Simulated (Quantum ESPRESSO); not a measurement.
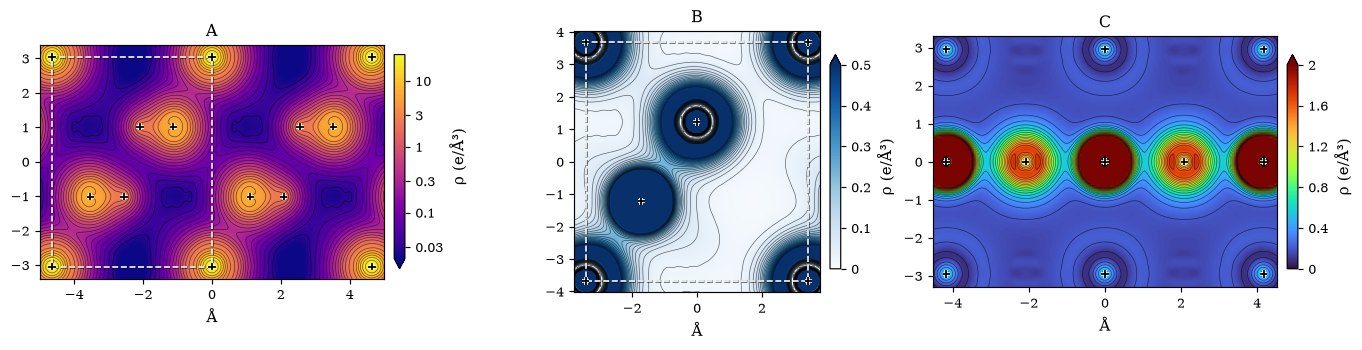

The valence pseudo-density of 3 systems, each on a plane through atoms (crosses mark nuclei in the plane).

These are results of Quantum ESPRESSO 7.5, Kohn-Sham DFT of a periodic cell, PBE, SSSP 1.3 efficiency PBE, not measurements.

System 1: CdI₂, the (110) plane of the conventional cell. Space group P-3m1.

```cif
data_structure
_symmetry_space_group_name_H-M 'P 1'
_symmetry_Int_Tables_number 1
_cell_length_a 4.2440
_cell_length_b 4.2440
_cell_length_c 6.8590
_cell_angle_alpha 90.000
_cell_angle_beta 90.000
_cell_angle_gamma 120.000
_cell_volume 106.99
loop_
_atom_site_label
_atom_site_type_symbol
_atom_site_fract_x
_atom_site_fract_y
_atom_site_fract_z
_atom_site_occupancy
I1 I 0.66667 0.33333 0.75080 1
I2 I 0.33333 0.66667 0.24920 1
Cd1 Cd 0.00000 0.00000 0.00000 1
```

System 2: Ti₃AlC, the (101) plane of the conventional cell. Space group Pm-3m; a structure from a database of computed crystals, not necessarily the ambient phase.

```xyz
5
Lattice="4.1699 0.0000 0.0000 0.0000 4.1699 0.0000 0.0000 0.0000 4.1699" Properties=species:S:1:pos:R:3 pbc="T T T"
Ti    0.0000    2.0850    2.0850
Ti    2.0850    0.0000    2.0850
Ti    2.0850    2.0850    0.0000
Al    0.0000    0.0000    0.0000
C     2.0850    2.0850    2.0850
```

System 3: CdH₂O₂, the (110) plane of the conventional cell. Space group P-3m1; a structure from a database of computed crystals, not necessarily the ambient phase; computed pressure about 4 GPa in this cell.

```
CELL_PARAMETERS angstrom
3.51553 0.00000 0.00000
-1.75776 3.04453 0.00000
0.00000 0.00000 4.64298
ATOMIC_POSITIONS crystal
Cd 0.00000 0.00000 0.00000
O 0.33333 0.66667 0.24063
O 0.66667 0.33333 0.75937
H 0.33333 0.66667 0.44904
H 0.66667 0.33333 0.55096
```

Q: Which map belongs to which system?

A: Panel A is system 3, CdH₂O₂: the plane holds Cd, O and H. O–H (0.97 Å): ρ at the midpoint is about 3.9 e/Å³. Panel B is system 1, CdI₂: the plane holds I and Cd. Cd–I (2.99 Å): the density is about 0.26 e/Å³ at the midpoint. Panel C is system 2, Ti₃AlC: the plane holds Ti, Al and C. Ti–C (2.08 Å): ρ at the midpoint is about 0.55 e/Å³.

Cost: 3 timed runs behind this (PBE single point; inputs of 3 to 5 atoms) took 58 to 66 s of wall time each, on one thread of Arm Neoverse V1 or Arm Neoverse V2. The hosts were shared with other jobs, which can slow a run.
